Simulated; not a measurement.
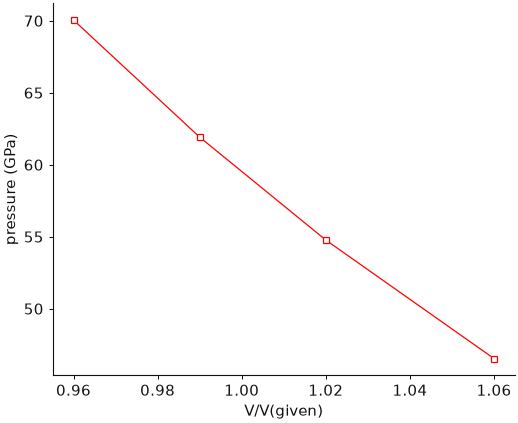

Plotted: pressure against V/V(given).

How it was computed, with an electronic-structure code: periodic Kohn-Sham DFT of a crystal at fixed atoms, scaled to the stated factor times the given cell; pressure positive in compression. Level: PBEsol.

> For which of these solids was it computed?
A. NaCl, Pm-3m (No. 221), 11.7 Å³/atom
B. BeSe, F-43m (No. 216), 16.3 Å³/atom
C. Sb, R-3m (No. 166), 30.0 Å³/atom

A, NaCl: pressure from 46.5 GPa to 70.1 GPa. The others give: Sb, pressure from −2.185 GPa to 4.610 GPa; BeSe, pressure from −1.8 GPa to 9.2 GPa.

For NaCl, limits of the calculation: the volumes run don't bracket the minimum of the energy, so any equilibrium value is extrapolated.

For Sb, limits of the calculation: field gradient without spin-orbit coupling on heavy atoms; no gap: field gradients move with the k mesh; no spin-orbit coupling on heavy atoms; small gap, it may come from the mesh; the atomic fractions, and in a volume scan the shape, are frozen while scaling, which makes layered, chain and framework solids too stiff.

Timing: 21 timed runs behind this (inputs of 2 atoms) took 2.8 to 8.5 s of wall time each (median 3.6 s), on one thread of Arm Neoverse V2. Launch command: `dft run input.yaml --threads 1 --pin off --max-ram 3072MiB --backend cpu --events-out ev --progress --plain --runs-dir out`. The hosts were shared with other jobs. The program was a development build.
